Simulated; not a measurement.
**SrMg$_{2}$Sb$_{2}$: single-point calculation**

- system: SrMg$_{2}$Sb$_{2}$ (P-3m1, 5 atoms in the cell)
- method: DFT PBE+D3(BJ), scalar-relativistic, plane waves, PAW, no spin polarisation

The structure derives from an entry of the Crystallography Open Database. It belongs to a series of runs on one base structure; here: input drawn at random.

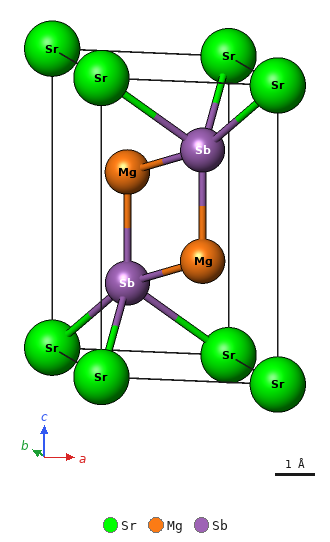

Fig. 1: The input geometry (ball-and-stick view of the cell of the calculation, seen slightly off an axis). Near neighbours in the crystal (not all of them lie inside the picture): Sr has 6 Sb at 3.38 Å; Mg has 4 Sb at 2.86 to 2.91 Å; Sb has 4 Mg at 2.86 to 2.91 Å and 3 Sr at 3.38 Å.

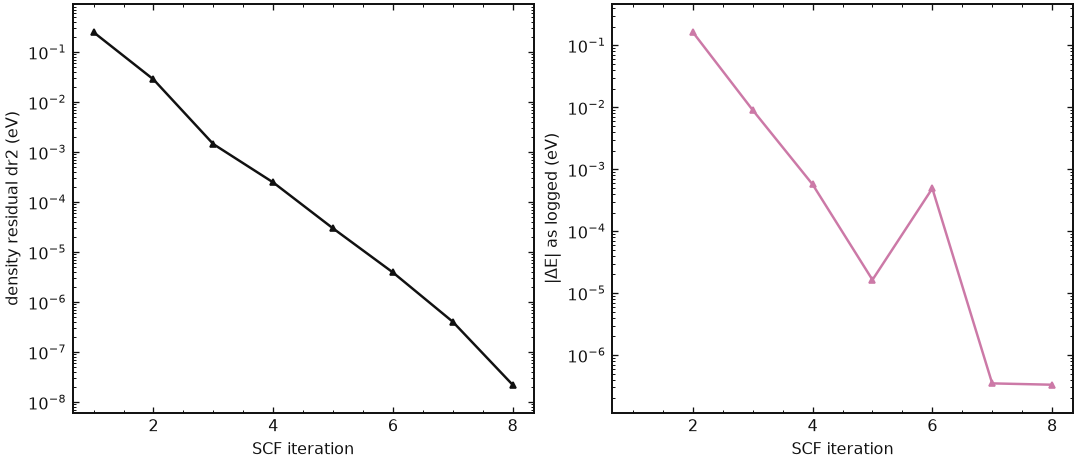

Fig. 2: Convergence of the self-consistent field: density residual dr2 and size of the energy change against the SCF iteration. The residual falls at every step.

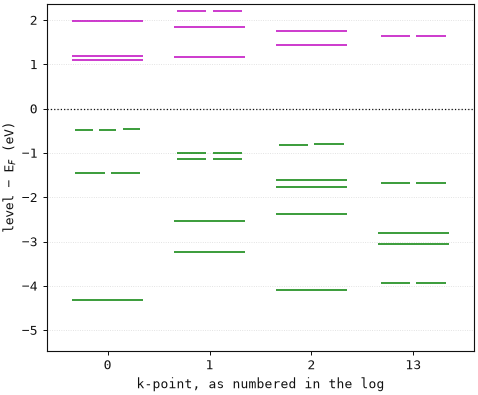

Fig. 3: Kohn–Sham levels near the Fermi level (dotted) at the few k-points that the log prints; levels within 0.02 eV of each other stand side by side. Among these points the highest filled and lowest empty levels are 1.56 eV apart; the gap on the full mesh, 0.95 eV, has an edge at a point that isn't printed.

The input and output of the run follow.

## Input
```yaml
crystal:
  lattice:
    - [4.7000002608, 0.0, 0.0]
    - [-2.3500001304, 4.0703196236, 0.0]
    - [0.0, 0.0, 7.83]
  atoms:
    - { symbol: Sr, position: [0.0, 0.0, 0.0] }
    - { symbol: Mg, position: [0.3333333333, 0.6666666667, 0.6286] }
    - { symbol: Mg, position: [0.6666666667, 0.3333333333, 0.3714] }
    - { symbol: Sb, position: [0.3333333333, 0.6666666667, 0.2571] }
    - { symbol: Sb, position: [0.6666666667, 0.3333333333, 0.7429] }
basis:
  ecutwfc: "17 Ry"
kpoints:
  mp_grid: { grid: [6, 6, 2] }
hamiltonian:
  xc: pbe
  dispersion: d3bj
scf:
  occupations: { method: gaussian, width: 0.1 }
output:
  forces: true
  stress: false
  eigenvalues: true
```

Command:
```bash
dft run input.yaml --threads 1 --pin off --max-ram 1331MiB --backend cpu --events-out ev --progress --plain --runs-dir out
```

## The program's output
```
Warning: basis.ecutwfc = 231.296783090898 eV is below the records' recommended 420 eV, and the density's cutoff is lower with it unless basis.ecutrho_ratio is high enough to keep the records' density cutoff: compare with a run at a higher cutoff
Engine: dft, aarch64-unknown-linux-gnu
Pseudopotentials: kind: paw
Pseudopotential: Sr, paw, valence charge 10, recommended cutoff 420 eV (normal), Sr.paw
Pseudopotential: Mg, paw, valence charge 10, recommended cutoff 420 eV (normal), Mg.paw
Pseudopotential: Sb, paw, valence charge 15, recommended cutoff 420 eV (normal), Sb.paw
Functional definition: PBE
  parameter kappa = 0.804
  parameter beta = 0.06672455060314922
  exchange = pbe_x(kappa = kappa, mu = beta*pi^2/3)
  correlation = pbe_c(beta = beta)
Crystal: 5 atoms, lattice volume = 149.792 Å³
Basis set: ecut = 231.296783090898 eV, 1189 PW (Γ), exchange–correlation on 48×48×80 points (8 copies of the dense FFT grid, shifted against one another)
Bands: 36, of which v1, the nominal top of the filled ones, is band 30 counted from 1 (29 counted from 0)
Symmetry: 12 space group operations
Space group: P-3m1 (ITA 164), of the structure as read, at distance tolerance 5.3e-5 Å
k-points: 14 of 72
Non-local potential: Sr, projectors of the file, l = 0: 3, l = 1: 2, l = 2: 2
Non-local potential: Mg, projectors of the file, l = 0: 3, l = 1: 2, l = 2: 1
Non-local potential: Sb, projectors of the file, l = 0: 2, l = 1: 2, l = 2: 2, l = 3: 2
PAW form: soft (Blöchl's): semilocal exchange-correlation on the pseudo side does not see the compensation charge
PAW one-centre angular grid: Sr, 110 points (default); XC on 64 Gauss nodes
PAW one-centre angular grid: Mg, 110 points (default); XC on 64 Gauss nodes
PAW one-centre angular grid: Sb, 590 points (default); XC on 64 Gauss nodes
Initial density: superposition of atomic densities (neutral atoms: chi_scale 0, normalization atom), corrected by the library's trained network
Initial wavefunctions: pseudopotential atomic-orbital guess
Functional: x = pbe(κ = 0.804, μ = 0.2195149727645171), c = pbe(β = 0.06672455060314922)
SCF iter   1: F=—  HF=-20360.009779 eV  |F-HF|=—  |Δ(HF+E_count)|=         —  Δρ=1.95e-2  dr2=2.50e-1  ethr=1.77e-3  ⟨swp⟩=7.6  Hψ=2464  notcnv=0
preconditioner: auto → Resta (q_TF=auto, 2.342 Å⁻¹)  ε∞=4.3  [insulator: Δε(μ)=0.879 eV  Ē_g=6.709 eV  σ=0.100 eV  W_gap=1.00  n_scr=34 (ndim 8)  ℏωp=12.1 eV  f_vac=0.023  D(μ)=0.00/eV (n_scr^D=0)  ε∞_Penn≈4.3]
SCF iter   2: F=—  HF=-20359.846547 eV  |F-HF|=—  |Δ(HF+E_count)|=   1.63e-1  Δρ=7.38e-3  dr2=2.85e-2  ethr=4.17e-4  ⟨swp⟩=2.0  Hψ=973  notcnv=0  defer=15
SCF iter   3: F=—  HF=-20359.837532 eV  |F-HF|=—  |Δ(HF+E_count)|=   9.01e-3  Δρ=1.46e-3  dr2=1.45e-3  ethr=4.74e-5  ⟨swp⟩=2.0  Hψ=779  notcnv=0  defer=5
automatic band count: iteration 3 solves 35 bands in place of 36: the levels show a gap, and the empty bands left out lie too high to hold charge; the band table lists the bands solved (type scf.n_extra_bands for more)
SCF iter   4: F=—  HF=-20359.838101 eV  |F-HF|=—  |Δ(HF+E_count)|=   5.69e-4  Δρ=2.31e-4  dr2=2.48e-4  ethr=2.41e-6  ⟨swp⟩=2.0  Hψ=611  notcnv=0  defer=5
SCF iter   5: F=—  HF=-20359.838085 eV  |F-HF|=—  |Δ(HF+E_count)|=   1.64e-5  Δρ=9.75e-5  dr2=2.99e-5  ethr=4.13e-7  ⟨swp⟩=2.0  Hψ=550  notcnv=0  defer=5
SCF iter   6: F=—  HF=-20359.838576 eV  |F-HF|=—  |Δ(HF+E_count)|=   4.91e-4  Δρ=3.16e-5  dr2=3.93e-6  ethr=4.98e-8  ⟨swp⟩=2.9  Hψ=896  notcnv=0  defer=5
SCF iter   7: F=—  HF=-20359.838576 eV  |F-HF|=—  |Δ(HF+E_count)|=   3.49e-7  Δρ=1.04e-5  dr2=4.06e-7  ethr=6.55e-9  ⟨swp⟩=2.0  Hψ=563  notcnv=0  defer=5
SCF iter   8: F=-20359.838577 eV  HF=-20359.838577 eV  |F-HF|=2.14e-8  |Δ(HF+E_count)|=   3.32e-7  Δρ=2.78e-6  dr2=2.23e-8  ethr=1.67e-10  ⟨swp⟩=7.7  Hψ=2100  notcnv=0
SCF 1 converged in 8 iterations: F = -20359.838577 eV  dr2 = 2.23e-8
  greatest PAW one-centre occupation: 1.021 electrons in one spin orbital (limit 2), on the Sb atom at site 4 (counted from 0), in its partial waves of l = 2
SCF converged after 8 iterations
Free energy (F): -20359.838577 eV
Harris-Foulkes:  -20359.838577 eV  (|F-HF|=2.14e-8)
Internal energy: -20359.838577 eV  (E = F + TS)
E sigma→0 (E₀):  -20359.838577 eV
Fermi energy:    7.474428 eV
--- Per-component energies (eV) ---
  E_band       = -1201.310032
  E_kinetic    = 840.770682
  E_local      = -7664.160161  (includes V_loc(G=0)·N_el)
  E_nonlocal   = 1095.309163
  E_hartree    = 3028.309695
  E_xc         = -512.832529
  E_vxc        = -435.424097  (∫ρ·V_xc dr)
  E_paw        = -12429.138224  (= ΣΔE_a)
  E_vpaw       = -1094.428710  (= ΣTr[D̂ρ^β])
  E_aug_tail   = -0.000240  (compensation charges beyond the density's cutoff)
  E_ewald      = -4716.425382
  E_disp       = -1.671581  (pairwise vdW)
  E_smearing   = -0.000000  (= −TS)
  E_closure    = -0.000000  (closes the sum)
  Σ components = -20359.838577   (vs F -20359.838577, Δ=0.00e0)
--- Forces (eV/Å), atoms counted from 1 ---
  atom   1  Sr     0.00000000    -0.00000000     0.00000000
  atom   2  Mg     0.00000000    -0.00000000    -0.04704181
  atom   3  Mg     0.00000000     0.00000000     0.04704181
  atom   4  Sb     0.00000000    -0.00000000    -0.05132603
  atom   5  Sb     0.00000000     0.00000000     0.05132603
  max |Σ_I F_I| component: 1.85e-17 eV/Å
--- Band table (eV; the first three rows and the last of 14) ---
  k-point 0: bands = ["-69.2310", "-69.2296", "-35.9622", "-35.9555", "-35.9555", "-35.9437", "-35.9437", "-35.9380", "-28.4132", "-21.3911", "-21.3668", "-21.3668", "-21.3614", "-21.3614", "-21.3451", "-21.3451", "-21.3273", "-21.2861", "-21.2861", "-10.4567", "-10.3934", "-10.3934", "-2.5381", "-1.6133", "3.1558", "6.0109", "6.0109", "6.9939", "6.9939", "7.0045", "8.5644", "8.6587", "9.4508", "9.8969", "9.8969"]
  k-point 1: bands = ["-69.2316", "-69.2308", "-35.9611", "-35.9607", "-35.9607", "-35.9600", "-35.9425", "-35.9425", "-28.4136", "-21.3887", "-21.3868", "-21.3868", "-21.3693", "-21.3693", "-21.3448", "-21.3397", "-21.3397", "-21.3390", "-21.3390", "-10.4596", "-10.3940", "-10.3940", "-2.2560", "-2.0075", "4.2450", "4.9405", "6.3474", "6.3474", "6.4754", "6.4754", "8.6346", "9.3056", "9.6882", "9.6882", "11.1392"]
  k-point 2: bands = ["-69.2314", "-69.2301", "-35.9713", "-35.9591", "-35.9548", "-35.9470", "-35.9449", "-35.9397", "-28.4128", "-21.4023", "-21.3937", "-21.3903", "-21.3736", "-21.3581", "-21.3498", "-21.3339", "-21.3325", "-21.3118", "-21.2949", "-10.4523", "-10.4145", "-10.3973", "-2.3700", "-1.5598", "3.3874", "5.0882", "5.6978", "5.8711", "6.6574", "6.6747", "8.9204", "9.2155", "10.0150", "10.2398", "10.2822"]
  k-point 13: bands = ["-69.2287", "-69.2287", "-35.9504", "-35.9504", "-35.9504", "-35.9321", "-35.9305", "-35.9305", "-28.4093", "-21.3375", "-21.3275", "-21.3275", "-21.3254", "-21.3254", "-21.3155", "-21.3091", "-21.2935", "-21.2935", "-21.2797", "-10.4471", "-10.4471", "-10.4275", "-1.4800", "-1.4800", "3.5369", "3.5369", "4.4094", "4.6761", "5.8045", "5.8045", "9.1156", "9.1156", "10.4685", "10.7656", "11.6836"]
```

## Results in brief

| quantity | value |
| --- | --- |
| outcome | converged |
| space group (tolerance 0.01 Å) | P-3m1 (164) |
| electrons treated | 60 |
| free energy | −20359.8386 eV |
| Fermi energy | 7.474 eV |
| gap on the k-point mesh | 0.95 eV |
| largest force (length of the vector) | 0.051 eV/Å |
| hardware | 1 thread of an Arm (aarch64) CPU, shared host |
| wall time | 3.7 s |
| peak memory | 0.38 GiB |

## Notes

The program warns: the cutoff is below the recommended one.
